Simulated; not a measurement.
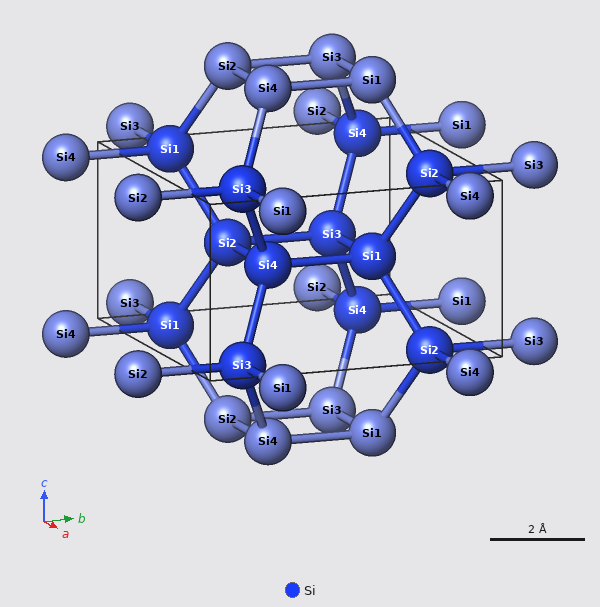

Figure 1. The input geometry of the first run (ball-and-stick view of the cell 2 times as large as that of the calculation, set on its symmetry axes, seen slightly off an axis; neighbours outside the cell are drawn fainter; atoms are numbered from 1 in the order of the input).

## Si: a changed input and its effect

System: Si (4 atoms in the cell).
Method of the first run: DFT, PBE, dispersion d3bjatm, plane waves, PAW, no spin polarisation.

The structure derives from a Materials Project entry. Text and figures count atoms from 1; the logs count them from 0 in places.

## Input, the first run
```yaml
crystal:
  lattice:
    - [-3.32544429, 3.32544429, 1.92238566]
    - [3.32544429, -3.32544429, 1.92238566]
    - [3.32544429, 3.32544429, -1.92238566]
  atoms:
    - { symbol: Si, position: [0.17880106, 0.17880106, 0.35760212] }
    - { symbol: Si, position: [0.82119894, 0.82119894, 0.64239788] }
    - { symbol: Si, position: [0.17880106, 0.82119894, 0.0] }
    - { symbol: Si, position: [0.82119894, 0.17880106, 0.0] }
basis:
  ecutwfc: 420
kpoints:
  mp_grid: { grid: [10, 10, 10], shift: [0.5, 0.5, 0.5] }
hamiltonian:
  xc: pbe
  dispersion: d3bjatm
scf:
  occupations: { method: gaussian, width: 0.01 }
output:
  forces: true
  eigenvalues: true
  stress: true
relax:
  adjacent_minimum: "off"
  f_tol: 0.005
  max_steps: 80
  cell: { stress_tol: 0.05 }
```

Command:
```bash
dft run input.yaml --threads 2 --pin off --max-ram 5120MiB --backend cpu --events-out ev --progress --plain --runs-dir out
```

Hardware: 2 threads of Intel Xeon (Sapphire Rapids), 176 GiB of memory available, shared host.

## Output, shortened to warnings, some set-up lines, iterations and results (the first run)
```
Basis set: ecut = 420 eV, 1655 PW (Γ), exchange–correlation on 72×72×72 points (8 copies of the dense FFT grid, shifted against one another)
Symmetry: 16 space group operations
k-points: 99 of 1000
Initial density: superposition of atomic densities (neutral atoms: chi_scale 0, normalization atom), corrected by the library's trained network
[...]
SCF iter   1: F=—  HF=-2543.951211 eV  |F-HF|=—  |Δ(HF+E_count)|=         —  Δρ=1.55e-3  dr2=3.74e-3  ethr=1.77e-3  ⟨swp⟩=6.4  Hψ=8793  notcnv=0
SCF iter   2: F=—  HF=-2543.951243 eV  |F-HF|=—  |Δ(HF+E_count)|=   3.13e-5  Δρ=7.00e-4  dr2=4.03e-4  ethr=2.34e-5  ⟨swp⟩=2.4  Hψ=3147  notcnv=0
SCF iter   3: F=—  HF=-2543.951392 eV  |F-HF|=—  |Δ(HF+E_count)|=   1.49e-4  Δρ=2.94e-4  dr2=5.88e-5  ethr=2.52e-6  ⟨swp⟩=2.6  Hψ=2126  notcnv=0
SCF iter   4: F=—  HF=-2543.951490 eV  |F-HF|=—  |Δ(HF+E_count)|=   9.77e-5  Δρ=4.84e-5  dr2=1.52e-6  ethr=3.68e-7  ⟨swp⟩=2.0  Hψ=2128  notcnv=0
SCF iter   5: F=-2543.951494 eV  HF=-2543.951494 eV  |F-HF|=2.86e-8  |Δ(HF+E_count)|=   4.08e-6  Δρ=4.14e-6  dr2=2.15e-8  ethr=9.50e-9  ⟨swp⟩=2.0  Hψ=1958  notcnv=0
[... 15 lines ...]
SCF iter   2: F=—  HF=-2543.952893 eV  |F-HF|=—  |Δ(HF+E_count)|=   1.43e-5  Δρ=4.58e-6  dr2=1.12e-8  ethr=3.13e-10  ⟨swp⟩=2.0  Hψ=1979  notcnv=0
SCF iter   3: F=—  HF=-2543.952893 eV  |F-HF|=—  |Δ(HF+E_count)|=   2.03e-8  Δρ=1.05e-6  dr2=1.45e-9  ethr=7.03e-11  ⟨swp⟩=2.3  Hψ=1965  notcnv=0
SCF iter   4: F=-2543.952893 eV  HF=-2543.952893 eV  |F-HF|=2.00e-11  |Δ(HF+E_count)|=  8.53e-10  Δρ=1.79e-7  dr2=1.92e-11  ethr=1.00e-12  ⟨swp⟩=3.8  Hψ=5270  notcnv=0
SCF 4 converged in 4 iterations: F = -2543.952893 eV  dr2 = 1.92e-11
relax step   4: F+E_penalty+E_count = -2543.95289309 eV  Δ(F+E_penalty+E_count) = +8.775e-5 eV  max|allowed force component| = 1.654e-3 eV/Å  Δτ_max = 0.0000 Å  P = +0.005 …
basis re-selected at this cell: Δ(F+E_penalty+E_count) = +8.775e-5 eV, ΔP = -0.002 GPa vs the last step (what re-selecting the basis moved, of the pressure what is left beyond the Pulay correction that the steps carried, after the strain that the cell walked since its last selection, with what the …
SCF converged after 4 iterations
Free energy (F): -2543.952893 eV
Harris-Foulkes:  -2543.952893 eV  (|F-HF|=2.00e-11)
Internal energy: -2543.952893 eV  (E = F + TS)
E sigma→0 (E₀):  -2543.952893 eV
Fermi energy:    5.992834 eV
--- Per-component energies (eV) ---
  E_band       = 10.822262
  E_kinetic    = 161.477935
  E_local      = -137.707541  (includes V_loc(G=0)·N_el)
  E_nonlocal   = 104.111965
  E_hartree    = 39.817522
  E_xc         = -220.665583
  E_vxc        = -186.807781  (∫ρ·V_xc dr)
  E_paw        = -2051.127862  (= ΣΔE_a)
  E_vpaw       = -9.887373  (= ΣTr[D̂ρ^β])
  E_aug_tail   = 0.000025  (compensation charges beyond the density's cutoff)
  E_ewald      = -438.730576
  E_disp       = -1.128777  (pairwise vdW)
  E_smearing   = -0.000000  (= −TS)
  E_closure    = 0.000000  (closes the sum)
  Σ components = -2543.952893   (vs F -2543.952893, Δ=0.00e0)
--- Forces (eV/Å), atoms counted from 1 ---
  atom   1  Si     0.00165406     0.00165406     0.00000000
  atom   2  Si    -0.00165406    -0.00165406     0.00000000
  atom   3  Si    -0.00165406     0.00165406     0.00000000
  atom   4  Si     0.00165406    -0.00165406    -0.00000000
  max |Σ_I F_I| component: 1.39e-17 eV/Å
--- Stress (GPa, compression-positive) ---
       -0.005350       0.000000       0.000000
        0.000000      -0.005350       0.000000
        0.000000       0.000000       0.026824
  P = ⅓ Tr σ = 0.0054 GPa (0.054 kbar)
--- Relaxed structure (3 steps of the walk, 3 accepted, 1 SCFs on fresh bases) ---
  F+E_penalty+E_count = -2543.95289309 eV   max|allowed force component| = 1.654e-3 eV/Å   (the final SCF, on the basis selected at the relaxed cell)
  cell:  # Å, volume = 84.3539 Å³
    - [-3.316563455302164, 3.316563455302164, 1.9172058501718872]
    - [3.316563455302164, -3.316563455302164, 1.9172058501718872]
    - [3.316563455302164, 3.316563455302164, -1.9172058501718872]
  atoms:
    - { symbol: Si, position: [0.1788713044478733, 0.1788713044478733, 0.3577426088957466] }
[...]
```

The input of the second run differs as follows (lines with − go, lines with + come):
```diff
-  mp_grid: { grid: [10, 10, 10], shift: [0.5, 0.5, 0.5] }
+  mp_grid: { grid: [10, 10, 10] }
-  dispersion: d3bjatm
```

Predict how the results change.

The total energies belong to different models, so their difference says nothing on which is more stable or more accurate. The gap on the mesh goes from 0.33 to 0.41 eV. The volume per atom goes from 21.09 to 21.61 Å³. The SCF takes 21 iterations over all geometry steps against 17. The irreducible k-points go from 99 to 102.

## Output, shortened to warnings, some set-up lines, iterations and results (the second run)
```
Basis set: ecut = 420 eV, 1655 PW (Γ), exchange–correlation on 72×72×72 points (8 copies of the dense FFT grid, shifted against one another)
Symmetry: 16 space group operations
k-points: 102 of 1000
Initial density: superposition of atomic densities (neutral atoms: chi_scale 0, normalization atom), corrected by the library's trained network
[...]
SCF iter   1: F=—  HF=-2542.831155 eV  |F-HF|=—  |Δ(HF+E_count)|=         —  Δρ=1.55e-3  dr2=3.74e-3  ethr=1.77e-3  ⟨swp⟩=6.5  Hψ=9071  notcnv=0
SCF iter   2: F=—  HF=-2542.831204 eV  |F-HF|=—  |Δ(HF+E_count)|=   4.91e-5  Δρ=7.02e-4  dr2=4.06e-4  ethr=2.34e-5  ⟨swp⟩=2.3  Hψ=3229  notcnv=0
SCF iter   3: F=—  HF=-2542.831353 eV  |F-HF|=—  |Δ(HF+E_count)|=   1.49e-4  Δρ=2.94e-4  dr2=5.91e-5  ethr=2.54e-6  ⟨swp⟩=2.6  Hψ=2190  notcnv=0
SCF iter   4: F=—  HF=-2542.831450 eV  |F-HF|=—  |Δ(HF+E_count)|=   9.70e-5  Δρ=4.86e-5  dr2=1.53e-6  ethr=3.69e-7  ⟨swp⟩=2.0  Hψ=2197  notcnv=0
SCF iter   5: F=-2542.831454 eV  HF=-2542.831454 eV  |F-HF|=3.00e-8  |Δ(HF+E_count)|=   4.09e-6  Δρ=4.16e-6  dr2=2.15e-8  ethr=9.56e-9  ⟨swp⟩=2.0  Hψ=2021  notcnv=0
[... 21 lines ...]
SCF iter   2: F=—  HF=-2542.837421 eV  |F-HF|=—  |Δ(HF+E_count)|=   1.81e-5  Δρ=5.41e-6  dr2=2.17e-9  ethr=6.04e-11  ⟨swp⟩=2.5  Hψ=2189  notcnv=0
SCF iter   3: F=—  HF=-2542.837421 eV  |F-HF|=—  |Δ(HF+E_count)|=   1.24e-7  Δρ=4.67e-7  dr2=4.55e-11  ethr=1.35e-11  ⟨swp⟩=2.0  Hψ=2040  notcnv=0
SCF iter   4: F=-2542.837421 eV  HF=-2542.837421 eV  |F-HF|=3.64e-12  |Δ(HF+E_count)|=  5.55e-10  Δρ=1.05e-7  dr2=4.57e-12  ethr=1.00e-12  ⟨swp⟩=4.1  Hψ=4105  notcnv=0
SCF 5 converged in 4 iterations: F = -2542.837421 eV  dr2 = 4.57e-12
relax step   5: F+E_penalty+E_count = -2542.83742096 eV  Δ(F+E_penalty+E_count) = -1.943e-4 eV  max|allowed force component| = 7.646e-5 eV/Å  Δτ_max = 0.0000 Å  P = +0.001 …
basis re-selected at this cell: Δ(F+E_penalty+E_count) = -1.943e-4 eV, ΔP = +0.004 GPa vs the last step (what re-selecting the basis moved, of the pressure what is left beyond the Pulay correction that the steps carried, after the strain that the cell walked since its last selection, with what the …
SCF converged after 4 iterations
Free energy (F): -2542.837421 eV
Harris-Foulkes:  -2542.837421 eV  (|F-HF|=3.64e-12)
Internal energy: -2542.837421 eV  (E = F + TS)
E sigma→0 (E₀):  -2542.837421 eV
Fermi energy:    5.851364 eV
--- Per-component energies (eV) ---
  E_band       = 8.026656
  E_kinetic    = 159.926558
  E_local      = -140.805209  (includes V_loc(G=0)·N_el)
  E_nonlocal   = 103.510984
  E_hartree    = 40.519978
  E_xc         = -219.978194
  E_vxc        = -185.906475  (∫ρ·V_xc dr)
  E_paw        = -2050.945646  (= ΣΔE_a)
  E_vpaw       = -9.739182  (= ΣTr[D̂ρ^β])
  E_aug_tail   = 0.000025  (compensation charges beyond the density's cutoff)
  E_ewald      = -435.065918
  E_smearing   = -0.000000  (= −TS)
  E_closure    = 0.000000  (closes the sum)
  Σ components = -2542.837421   (vs F -2542.837421, Δ=0.00e0)
--- Forces (eV/Å), atoms counted from 1 ---
  atom   1  Si     0.00007646     0.00007646     0.00000000
  atom   2  Si    -0.00007646    -0.00007646     0.00000000
  atom   3  Si    -0.00007646     0.00007646    -0.00000000
  atom   4  Si     0.00007646    -0.00007646    -0.00000000
  max |Σ_I F_I| component: 1.21e-17 eV/Å
--- Stress (GPa, compression-positive) ---
       -0.002249      -0.000000       0.000000
       -0.000000      -0.002249       0.000000
        0.000000       0.000000       0.006612
  P = ⅓ Tr σ = 0.0007 GPa (0.007 kbar)
--- Relaxed structure (4 steps of the walk, 4 accepted, 1 SCFs on fresh bases) ---
  F+E_penalty+E_count = -2542.83742096 eV   max|allowed force component| = 7.646e-5 eV/Å   (the final SCF, on the basis selected at the relaxed cell)
  cell:  # Å, volume = 86.4417 Å³
    - [-3.345764171069764, 3.345764171069764, 1.9305129914070902]
    - [3.345764171069764, -3.345764171069764, 1.9305129914070902]
    - [3.345764171069764, 3.345764171069764, -1.9305129914070902]
  atoms:
    - { symbol: Si, position: [0.17860988282296797, 0.17860988282296797, 0.35721976564593594] }
    - { symbol: Si, position: [0.8213901171770319, 0.8213901171770319, 0.642780234354064] }
[...]
```

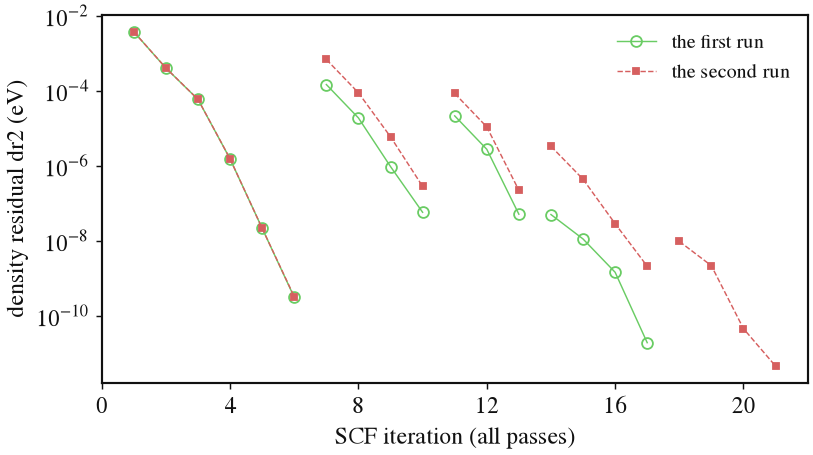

Figure 2. Convergence of the two runs: density residual dr2 against the SCF iteration. A break in a curve parts two SCF passes. The first run takes 17 iterations in all, and the second run takes 21.

## The two runs side by side

| quantity | the first run | the second run |
| --- | --- | --- |
| outcome | converged | converged |
| free energy per atom (eV) | −635.9882 | −635.7094 |
| gap on the mesh (eV) | 0.33 | 0.41 |
| pressure (GPa) | 0.01 | 0.00 |
| volume per atom (Å³) | 21.09 | 21.61 |
| largest force (eV/Å) | 0.002 | 0.000 |
| SCF iterations | 17 | 21 |
| irreducible k-points | 99 | 102 |
| wall time (shared host) | 16 s | 20 s |
